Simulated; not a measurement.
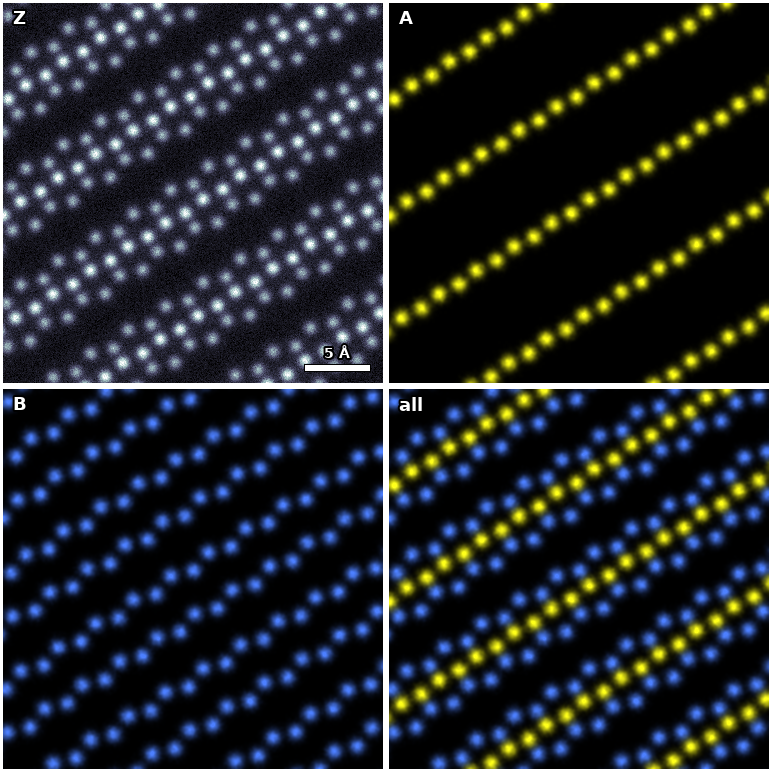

Te2W (Pmn2_1, No. 31) along [010]. Panel Z: Simulated incoherent Z contrast: every atom adds Z^1.7 spread by a probe of 0.70 Å full width; channelling and multiple scattering are left out. The probe carries 25 % of its weight in a tail 2.5 times as wide. The display is stretched by a gamma of 0.65; percentages refer to the linear signal. Shot noise was added. The other panels are simulated element maps (the number of atoms of one element along the beam, blurred by 0.9 Å, with counting noise; each on its own scale, no channelling); the last overlays them. Structure: the geometry relaxed with the program, DFT, PAW plane waves, r2scan.

```yaml
crystal:
  lattice:
    - [3.50301, 0.00000, 0.00000]
    - [0.00000, 6.31745, 0.00000]
    - [0.00000, 0.00000, 15.08800]
  atoms:
    - { symbol: W, position: [0.00000, 0.44608, 0.01363] }
    - { symbol: W, position: [0.50000, 0.55392, 0.51363] }
    - { symbol: W, position: [0.50000, 0.08971, 0.00113] }
    - { symbol: W, position: [0.00000, 0.91029, 0.50113] }
    - { symbol: Te, position: [0.50000, 0.69518, 0.91019] }
    - { symbol: Te, position: [0.00000, 0.30482, 0.41019] }
    - { symbol: Te, position: [0.00000, 0.64976, 0.64461] }
    - { symbol: Te, position: [0.50000, 0.35024, 0.14461] }
    - { symbol: Te, position: [0.50000, 0.15937, 0.60449] }
    - { symbol: Te, position: [0.00000, 0.84063, 0.10449] }
    - { symbol: Te, position: [0.00000, 0.18519, 0.87016] }
    - { symbol: Te, position: [0.50000, 0.81481, 0.37016] }
```

Question: Which element does each lettered map show?

Answer: A: W, B: Te. The projected cell (3.50 × 15.09 Å, 90°) holds 12 columns: 8 of Te and 4 of W. No column is shared by two of the mapped elements.

Cost: the run behind this (12 atoms in its input) took 21 min of wall time on 2 threads of Arm Neoverse V1. Command: `dft run input.yaml --threads 2 --pin off --max-ram 3584MiB --backend cpu --events-out ev --progress --plain --runs-dir out`. The host was shared with other jobs. The program was a development build.
